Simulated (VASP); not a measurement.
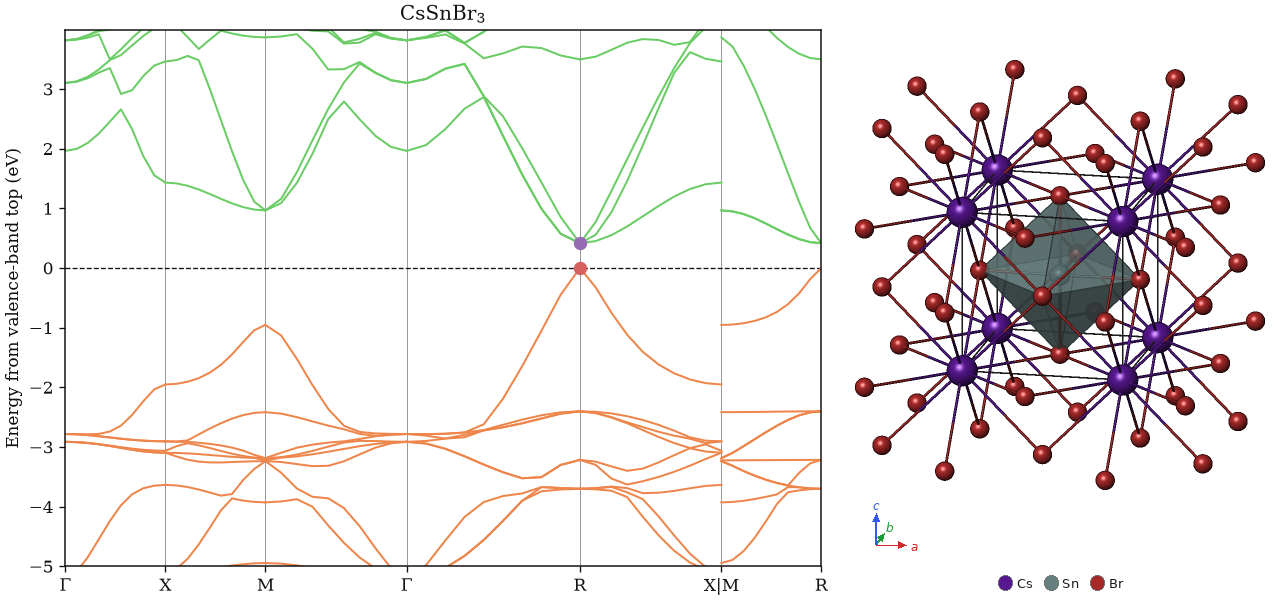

Band structure of cubic perovskite-type CsSnBr3, space group Pm-3m, 5 atoms in the cell (cubic a = 5.839 Å), beside the structure. Computed with VASP: LDA, VASP PAW LDA potentials, release 64 (Cs_sv, Sn_d, Br), no spin polarisation, no spin-orbit coupling, 6×6×6 k mesh, 520 eV cutoff, Gaussian smearing of 0.02 eV. Energies are counted from the top of the valence band.

The bands leave a gap. The gap along this path is 0.42 eV and direct: both edges lie at R. The top valence level at R is a single band, not degenerate (spin aside). The top valence band spans 2.8 eV and the lowest conduction band 2.5 eV. The direct gaps are 3.38 eV at X, 1.92 eV at M and 0.42 eV at R.

Spin-orbit coupling is left out, which matters for Sn and Br. LDA, GGA and most meta-GGA functionals understate gaps. The cell is a database's computed one.

Time and hardware: the LDA band structure behind this (5 atoms in its input) needed 2.2 min of wall time on 2 MPI ranks of Intel Xeon Platinum 8488C (Sapphire Rapids). Command: `mpirun -np 2 vasp_std > vasp.out`. The host was shared, so the time is rough.
